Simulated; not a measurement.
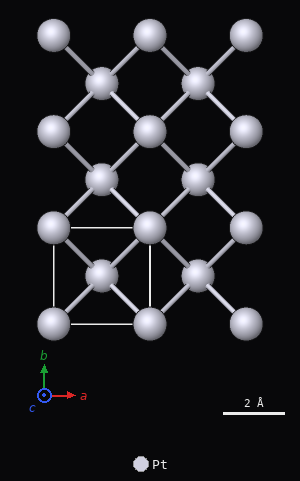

A scan of a crystal of Pt (Im-3m): the cell is strained in shear in the xy plane, with the atoms kept at their fractional coordinates. x, y and z are the Cartesian axes of the input. The picture shows the reference cell. Style: ball-and-stick. Shown: the conventional cell (2 times the calculation's cell), repeated 2 × 3 × 2 with one cell outlined, along the c axis. Lengths and directions refer to the drawn axes.

Theory: DFT r2SCAN, scalar-relativistic, plane waves, PAW. Set-up: plane-wave cutoff 500 eV; k-point mesh 22 × 22 × 22; occupations gaussian; smearing width 0.15 eV; no spin polarisation. Energies (free energies at the smearing named) are counted from the cell as listed in its source, which wasn't relaxed.

```
Pt
1.0
    -1.58422    1.58422    1.58422
     1.58422   -1.58422    1.58422
     1.58422    1.58422   -1.58422
Pt
1
Cartesian
  0.0000 0.0000 0.0000
```

Question: Give the energy at each point (the strain: −0.0200, −0.0150, −0.0100, −0.0050, 0.0000, 0.0025, 0.0050, 0.0075, 0.0100, 0.0125, 0.0150, 0.0175, 0.0200).

Answer:
```tsv
engineering shear strain	E − E(ref) (meV/atom)
−0.0200	2.74
−0.0150	1.54
−0.0100	0.68
−0.0050	0.17
0.0000	0.00
0.0025	0.04
0.0050	0.17
0.0075	0.38
0.0100	0.68
0.0125	1.07
0.0150	1.54
0.0175	2.10
0.0200	2.74
```

Points that are alike by symmetry were computed once.

Of the computed points the lowest is at the strain 0.00, 0.00 meV/atom. The end points stand at 2.74 meV/atom (−0.02) and 2.74 meV/atom (0.02). The unrelaxed reference is under a pressure of −6.5 GPa. The distortion takes the space group from Im-3m to Fmmm. At the strain −0.02 the cell of the drawing goes γ 90.0° → 91.1°.

Cost: 9 of the runs behind this (r2SCAN single point) took 18 to 31 s of wall time each (median 30 s), on one thread of Arm Neoverse V2 or Intel Xeon at 2.5 GHz (Skylake/Cascade Lake). Launch command: `dft run input.yaml --threads 1 --pin off --max-ram 2560MiB --backend cpu --events-out ev --progress --plain --runs-dir out`. The hosts were shared, and the program was a development build.
